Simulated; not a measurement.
The coordinates of a crystal:

Space group I4/mmm (No. 139). a = 2.470 Å, b = 2.470 Å, c = 3.769 Å, α = 90.00°, β = 90.00°, γ = 90.00°
```csv
atom,site,symmetry,x,y,z
Ni,2a,4/mmm,0.0000,0.0000,0.0000
H,2b,4/mmm,0.5000,0.5000,0.0000
```

### Give a crystallographic description of this input.

The material is NiH. Space group: I4/mmm (No. 139). Lattice: body-centred tetragonal. Counting shared atoms by their share gives 2 Ni, 2 H, or 4 atoms. The neighbours of Ni are six H in a distorted octahedral arrangement at 1.75 to 1.88 Å. H is linked to six Ni in a distorted octahedral arrangement at 1.75 to 1.88 Å. Not all metal-metal contacts are counted. The bonds build a three-dimensional framework.

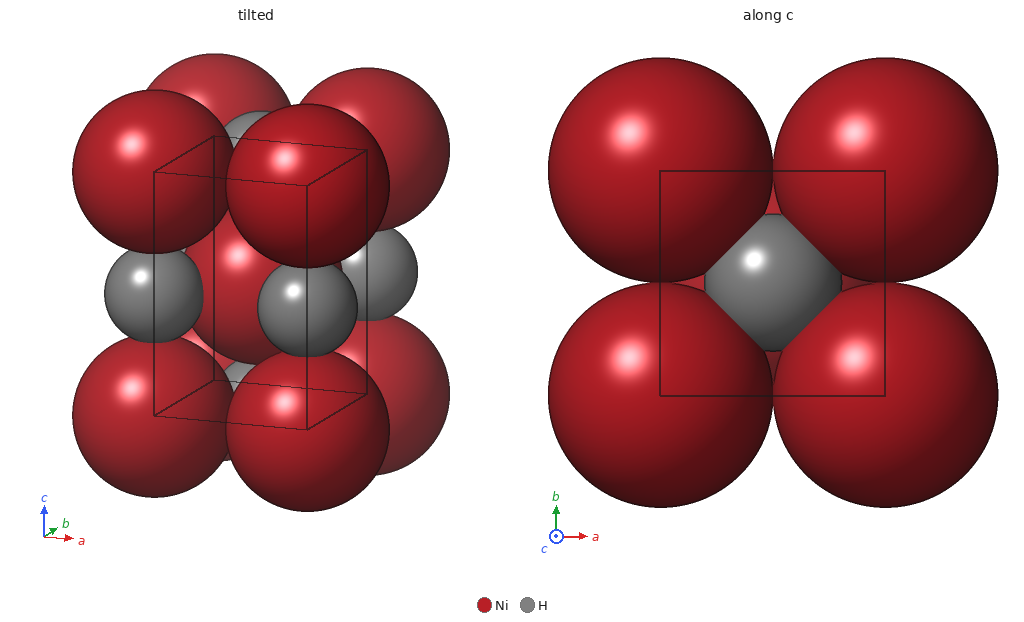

The image is a space-filling drawing of a crystal, viewed slightly off an axis and along the c axis. The parallelepiped is the conventional unit cell. Colours: nickel red, hydrogen grey.

Origin of the cell: a structure listed in the Materials Project. The cell was then strained or its atoms displaced on purpose. A calculation with the program used it as input.

At this level of theory the cell isn't at rest (compressed, at 20 GPa), so its distances can differ from those at equilibrium, the more so the softer the solid.

The PBEsol single point behind this (2 atoms in its input) took 3.3 s on one thread (processor not recorded). The program was a development build.
